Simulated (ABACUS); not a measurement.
Geometry relaxation, with input and output: BN (part 1 of 2)

The run: geometry relaxation of BN (F-43m, 2 atoms in the cell). Method and program: Kohn-Sham DFT of a periodic cell, LDA, PseudoDojo NC SR 0.4.1 LDA standard, no spin polarisation (ABACUS 3.10.1).

The structure derives from a Materials Project entry.

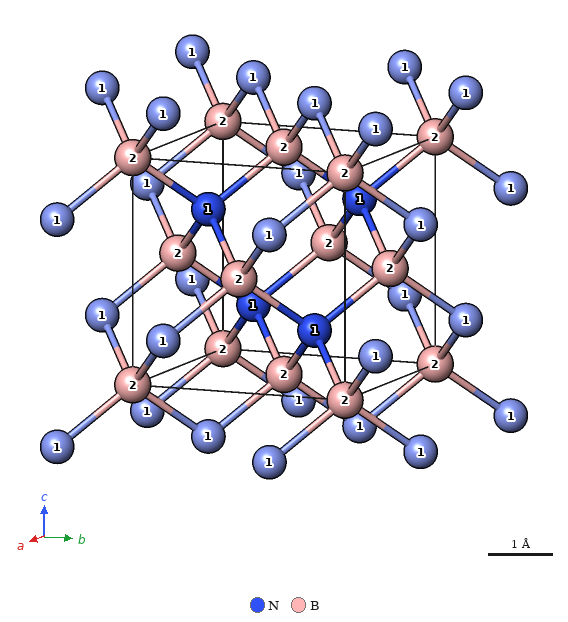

Figure 1. The structure as given in the input (ball-and-stick view of the cell 4 times as large as that of the calculation, set on its symmetry axes, seen slightly off an axis; neighbours outside the cell are drawn fainter; atoms are numbered from 1 in the order of the input).

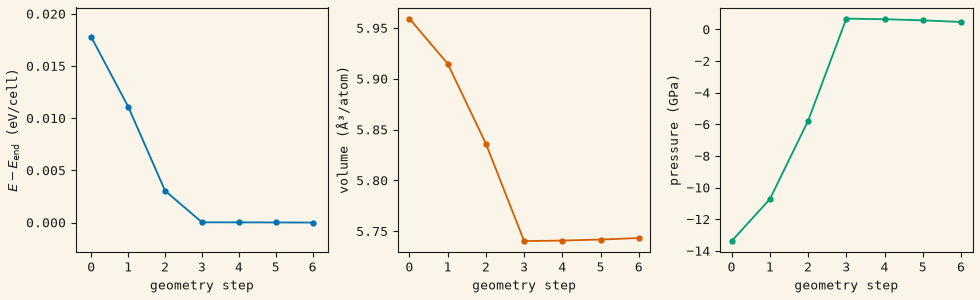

Figure 2. Progress of the relaxation, step by step (steps are counted from 0).

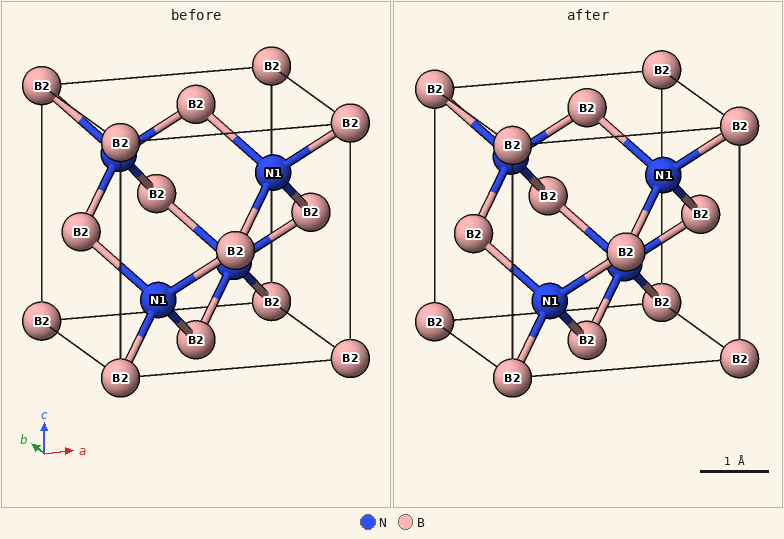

Figure 3. Before (left) and after (right) the relaxation, at one scale (ball-and-stick view of the cell 4 times as large as that of the calculation, set on its symmetry axes, seen slightly off an axis). After 6 geometry steps the energy has fallen by 17.8 meV per cell of the calculation. All forces vanish by symmetry, so only the cell relaxes. Pressure: −13.38 GPa at the start and 0.47 GPa at the end. The atoms keep their places relative to the cell (all moves are under 0.005 Å). The volume changes by −3.6 %, with a = b = c 3.626 → 3.582 Å (−1.2 %). Among the contacts that change: N1–B2 1.570 → 1.551 Å. The space group stays F-43m (No. 216). (Atoms are counted from 1 in the order of the input.)

These pictures come from the run below.

Input file:
```python
"""Relaxation by an ASE optimiser with ABACUS as a small file-based calculator."""
import re
import subprocess
import spglib
from ase import Atoms
import numpy as np
from ase.calculators.calculator import Calculator, all_changes
from ase.filters import FrechetCellFilter
from ase.io import read
from ase.optimize import FIRE
from ase.stress import full_3x3_to_voigt_6_stress
from ase.units import Bohr, GPa

atoms = read("BN.cif")
cell, frac, numbers = spglib.standardize_cell((atoms.cell[:], atoms.get_scaled_positions(), atoms.numbers), to_primitive=True, symprec=1e-4)
atoms = Atoms(numbers=numbers, cell=cell, scaled_positions=frac, pbc=True)  # the primitive cell
atoms = atoms[(-atoms.numbers).argsort(kind="stable")]  # ABACUS lists atoms element by element
pseudo = {'N': 'N.upf', 'B': 'B.upf'}
orbital = {}
magmoms = None
kmesh = [10, 10, 10]
params = {
    'suffix': 'BN',
    'calculation': 'scf',
    'basis_type': 'pw',
    'pseudo_dir': './',
    'symmetry': 1,
    'dft_functional': 'pz',
    'ecutwfc': 84,
    'pseudo_rcut': 10,
    'nspin': 1,
    'nbands': 8,
    'ks_solver': 'dav',
    'smearing_method': 'fd',
    'smearing_sigma': 0.00367493,
    'scf_thr': 1e-08,
    'scf_nmax': 100,
    'mixing_type': 'broyden',
    'mixing_beta': 0.7,
    'cal_force': 1,
    'cal_stress': 1,
    'kpar': 4,
}


def write_input(atoms):
    symbols = atoms.get_chemical_symbols()
    elements = list(dict.fromkeys(symbols))
    lines = ["ATOMIC_SPECIES"] + [f"{e} {atoms.get_masses()[symbols.index(e)]:.4f} {pseudo[e]}" for e in elements]
    if orbital:
        lines += ["", "NUMERICAL_ORBITAL"] + [orbital[e] for e in elements]
    lines += ["", "LATTICE_CONSTANT", f"{1 / Bohr:.10f}", "", "LATTICE_VECTORS"]
    lines += [" ".join(f"{x:.10f}" for x in v) for v in atoms.cell]
    lines += ["", "ATOMIC_POSITIONS", "Direct"]
    for e in elements:
        lines += ["", e, "0.0", str(symbols.count(e))]
        for i, p in enumerate(atoms.get_scaled_positions(wrap=False)):
            if symbols[i] == e:
                mag = "" if magmoms is None else " mag " + " ".join(str(x) for x in (magmoms[i] if isinstance(magmoms[i], list) else [magmoms[i]]))
                lines.append(" ".join(f"{x:.10f}" for x in p) + " 1 1 1" + mag)
    open("STRU", "w").write("\n".join(lines) + "\n")
    open("KPT", "w").write("K_POINTS\n0\nGamma\n%d %d %d 0 0 0\n" % tuple(kmesh))
    open("INPUT", "w").write("INPUT_PARAMETERS\n" + "".join(f"{k:<20s}{v}\n" for k, v in params.items()))


class Abacus(Calculator):
    implemented_properties = ["energy", "free_energy", "forces", "stress"]

    def calculate(self, atoms=None, properties=("energy",), system_changes=all_changes):
        super().calculate(atoms, properties, system_changes)
        write_input(self.atoms)
        subprocess.run(['mpirun', '-np', '4', 'abacus'], check=True)
        log = open("OUT.BN/running_scf.log").read()
        if "charge density convergence is achieved" not in log:
            raise RuntimeError("SCF not converged")
        rows = lambda title, n: np.array([l.split()[-3:] for l in log.split(title)[-1].split("\n")[2:2 + n]], float)
        energy = float(re.findall(r"FINAL_ETOT_IS (\S+)", log)[-1])
        stress = -rows("TOTAL-STRESS", 3) / 10 * GPa  # ABACUS prints kbar, compression positive
        self.results = dict(energy=energy, free_energy=energy, forces=rows("TOTAL-FORCE", len(self.atoms)), stress=full_3x3_to_voigt_6_stress(stress))


atoms.calc = Abacus()
opt = FIRE(FrechetCellFilter(atoms), logfile="opt.log", trajectory="relax.traj")
print("optimiser converged:", opt.run(fmax=0.02, steps=60))
```

File BN.cif:
```
data_BN
_cell_length_a 3.62600200
_cell_length_b 3.62600200
_cell_length_c 3.62600200
_cell_angle_alpha 90.00000000
_cell_angle_beta 90.00000000
_cell_angle_gamma 90.00000000
_space_group_name_H-M_alt 'F-43m'
_space_group_name_Hall 'F -4 2 3'
_space_group_IT_number 216
loop_
_space_group_symop_operation_xyz
'x,y,z'
'y,-x,-z'
'-x,-y,z'
'-y,x,-z'
'x,-y,-z'
'y,x,z'
'-x,y,-z'
'-y,-x,z'
'z,x,y'
'-z,y,-x'
'z,-x,-y'
'-z,-y,x'
'-z,x,-y'
'z,y,x'
'-z,-x,y'
'z,-y,-x'
'y,z,x'
'-x,-z,y'
'-y,z,-x'
'x,-z,-y'
'-y,-z,x'
'x,z,y'
'y,-z,-x'
'-x,z,-y'
'x,y+1/2,z+1/2'
'y,-x+1/2,-z+1/2'
'-x,-y+1/2,z+1/2'
'-y,x+1/2,-z+1/2'
'x,-y+1/2,-z+1/2'
'y,x+1/2,z+1/2'
'-x,y+1/2,-z+1/2'
'-y,-x+1/2,z+1/2'
'z,x+1/2,y+1/2'
'-z,y+1/2,-x+1/2'
'z,-x+1/2,-y+1/2'
'-z,-y+1/2,x+1/2'
'-z,x+1/2,-y+1/2'
'z,y+1/2,x+1/2'
'-z,-x+1/2,y+1/2'
'z,-y+1/2,-x+1/2'
'y,z+1/2,x+1/2'
'-x,-z+1/2,y+1/2'
'-y,z+1/2,-x+1/2'
'x,-z+1/2,-y+1/2'
'-y,-z+1/2,x+1/2'
'x,z+1/2,y+1/2'
'y,-z+1/2,-x+1/2'
'-x,z+1/2,-y+1/2'
'x+1/2,y,z+1/2'
'y+1/2,-x,-z+1/2'
'-x+1/2,-y,z+1/2'
'-y+1/2,x,-z+1/2'
'x+1/2,-y,-z+1/2'
'y+1/2,x,z+1/2'
'-x+1/2,y,-z+1/2'
'-y+1/2,-x,z+1/2'
'z+1/2,x,y+1/2'
'-z+1/2,y,-x+1/2'
'z+1/2,-x,-y+1/2'
'-z+1/2,-y,x+1/2'
'-z+1/2,x,-y+1/2'
'z+1/2,y,x+1/2'
'-z+1/2,-x,y+1/2'
'z+1/2,-y,-x+1/2'
'y+1/2,z,x+1/2'
'-x+1/2,-z,y+1/2'
'-y+1/2,z,-x+1/2'
'x+1/2,-z,-y+1/2'
'-y+1/2,-z,x+1/2'
'x+1/2,z,y+1/2'
'y+1/2,-z,-x+1/2'
'-x+1/2,z,-y+1/2'
'x+1/2,y+1/2,z'
'y+1/2,-x+1/2,-z'
'-x+1/2,-y+1/2,z'
'-y+1/2,x+1/2,-z'
'x+1/2,-y+1/2,-z'
'y+1/2,x+1/2,z'
'-x+1/2,y+1/2,-z'
'-y+1/2,-x+1/2,z'
'z+1/2,x+1/2,y'
'-z+1/2,y+1/2,-x'
'z+1/2,-x+1/2,-y'
'-z+1/2,-y+1/2,x'
'-z+1/2,x+1/2,-y'
'z+1/2,y+1/2,x'
'-z+1/2,-x+1/2,y'
'z+1/2,-y+1/2,-x'
'y+1/2,z+1/2,x'
'-x+1/2,-z+1/2,y'
'-y+1/2,z+1/2,-x'
'x+1/2,-z+1/2,-y'
'-y+1/2,-z+1/2,x'
'x+1/2,z+1/2,y'
'y+1/2,-z+1/2,-x'
'-x+1/2,z+1/2,-y'
loop_
_atom_site_label
_atom_site_type_symbol
_atom_site_symmetry_multiplicity
_atom_site_Wyckoff_symbol
_atom_site_fract_x
_atom_site_fract_y
_atom_site_fract_z
_atom_site_occupancy
N1 N 4 d 0.2500000000 0.2500000000 0.7500000000 1
B1 B 4 a 0.0000000000 0.0000000000 0.0000000000 1
```

File INPUT:
```
INPUT_PARAMETERS
suffix              BN
calculation         scf
basis_type          pw
pseudo_dir          ./
symmetry            1
dft_functional      pz
ecutwfc             84
pseudo_rcut         10
nspin               1
nbands              8
ks_solver           dav
smearing_method     fd
smearing_sigma      0.00367493
scf_thr             1e-08
scf_nmax            100
mixing_type         broyden
mixing_beta         0.7
cal_force           1
cal_stress          1
kpar                4
```

File STRU:
```
ATOMIC_SPECIES
N 14.0070 N.upf
B 10.8100 B.upf

LATTICE_CONSTANT
1.8897261258

LATTICE_VECTORS
0.0000000000 1.7908320986 1.7908320986
1.7908320986 0.0000000000 1.7908320986
1.7908320986 1.7908320986 0.0000000000

ATOMIC_POSITIONS
Direct

N
0.0
1
0.7500000000 0.7500000000 0.7500000000 1 1 1

B
0.0
1
0.0000000000 0.0000000000 -0.0000000000 1 1 1
```

File KPT:
```
K_POINTS
0
Gamma
10 10 10 0 0 0
```

Run as:
```bash
OMP_NUM_THREADS=1 python run_abacus.py > log
```

The program's output:
```
ABACUS v3.10.1

               Atomic-orbital Based Ab-initio Computation at UStc

 ------------------------------------------------------------------------------------

 READING GENERAL INFORMATION
                           global_out_dir = OUT.BN/
                           global_in_card = INPUT
                               pseudo_dir = ./
                              orbital_dir =
                                    DSIZE = 4
                                    GSIZE = 1

 READING UNITCELL INFORMATION
                                    ntype = 2
                  lattice constant (Bohr) = 1.88973
              lattice constant (Angstrom) = 1

 READING ATOM TYPE 1
                               atom label = N
                      L=0, number of zeta = 1
                      L=1, number of zeta = 1
                      L=2, number of zeta = 1
             number of atom for this type = 1

 READING ATOM TYPE 2
                               atom label = B
                      L=0, number of zeta = 1
                      L=1, number of zeta = 1
                      L=2, number of zeta = 1
             number of atom for this type = 1

                        TOTAL ATOM NUMBER = 2
DIRECT COORDINATES
    atom                   x                   y                   z     mag                  vx                  vy                  vz
taud_N1            0.7500000000        0.7500000000        0.7500000000  0.0000        0.0000000000        0.0000000000        0.0000000000
taud_B1            0.0000000000        0.0000000000        0.0000000000  0.0000        0.0000000000        0.0000000000        0.0000000000

                          Volume (Bohr^3) = 77.516
                             Volume (A^3) = 11.4867

 Lattice vectors: (Cartesian coordinate: in unit of a_0)
                   +0            +1.79083            +1.79083
             +1.79083                  +0            +1.79083
             +1.79083            +1.79083                  +0
 Reciprocal vectors: (Cartesian coordinate: in unit of 2 pi/a_0)
              -0.2792             +0.2792             +0.2792
              +0.2792             -0.2792             +0.2792
              +0.2792             +0.2792             -0.2792
 The esolver type has been set to : ksdft_pw

                PAO radial cut off (Bohr) = 10

 Read in pseudopotential file is N.upf
                     pseudopotential type = NC
          exchange-correlation functional = SLAPWNOGXNOGC
                 nonlocal core correction = 1
                        valence electrons = 5
                                     lmax = 1
                           number of zeta = 2
                     number of projectors = 4
                           L of projector = 0
                           L of projector = 0
                           L of projector = 1
                           L of projector = 1
 XC functional updated to : pz
          exchange-correlation functional = PZ
                PAO radial cut off (Bohr) = 10

 Read in pseudopotential file is B.upf
                     pseudopotential type = NC
          exchange-correlation functional = SLAPWNOGXNOGC
                 nonlocal core correction = 1
                        valence electrons = 3
                                     lmax = 1
                           number of zeta = 2
                     number of projectors = 4
                           L of projector = 0
                           L of projector = 0
                           L of projector = 1
                           L of projector = 1
 XC functional updated to : pz
          exchange-correlation functional = PZ
     initial pseudo atomic orbital number = 8

 SETUP THE ELECTRONS NUMBER
             electron number of element N = 5
       total electron number of element N = 5
             electron number of element B = 3
       total electron number of element B = 3
            AUTOSET number of electrons:  = 8
                           occupied bands = 4
                                   NBANDS = 8
                                   NLOCAL = 18

 SETUP THE PLANE WAVE BASIS
 energy cutoff for charge/potential (unit:Ry) = 336
            fft grid for charge/potential = [ 27, 27, 27 ]
                        fft grid division = [ 1, 1, 1 ]
        big fft grid for charge/potential = [ 27, 27, 27 ]
                                     nbxx = 19683
                                     nrxx = 19683

 SETUP PLANE WAVES FOR CHARGE/POTENTIAL
                    number of plane waves = 7991
                         number of sticks = 517

 PARALLEL PW FOR CHARGE/POTENTIAL
     PROC   COLUMNS(POT)             PW
        1            517           7991
 --------------- sum -------------------
        1            517           7991
                            number of |g| = 132
                                  max |g| = 30.2456
                                  min |g| = 0

----------- Double Check Mixing Parameters Begin ------------
mixing_type: broyden
mixing_beta: 0.7
mixing_gg0: 1
mixing_gg0_min: 0.1
mixing_ndim: 8
----------- Double Check Mixing Parameters End ------------

 LATTICE VECTORS: (CARTESIAN COORDINATE: IN UNIT OF A0)
                   +0            +1.79083            +1.79083
             +1.79083                  +0            +1.79083
             +1.79083            +1.79083                  +0
                       right hand lattice = 1
                                   NORM_A = 2.53262
                                   NORM_B = 2.53262
                                   NORM_C = 2.53262
                           ALPHA (DEGREE) = 60
                           BETA  (DEGREE) = 60
                           GAMMA (DEGREE) = 60

 The lattice vectors have been changed (STRU_SIMPLE.cif)

(for optimal symmetric configuration:)
                             BRAVAIS TYPE = 3
                     BRAVAIS LATTICE NAME = 03. Cubic F (face-centered)
                                    ibrav = 3
                                    IBRAV = 3
                                  BRAVAIS = FACE CENTERED CUBIC
                       LATTICE CONSTANT A = 3.58166
Original cell was already a primitive cell.
                        ROTATION MATRICES = 48
              PURE POINT GROUP OPERATIONS = 24
                   SPACE GROUP OPERATIONS = 24
                                       C2 = 3
                                       C3 = 8
                                       C4 = 0
                                       C6 = 0
                                       S1 = 6
                                       S3 = 0
                                       S4 = 6
                                       S6 = 0
                              POINT GROUP = T_d
                                       C2 = 3
                                       C3 = 8
                                       C4 = 0
                                       C6 = 0
                                       S1 = 6
                                       S3 = 0
                                       S4 = 6
                                       S6 = 0
               POINT GROUP IN SPACE GROUP = T_d
```
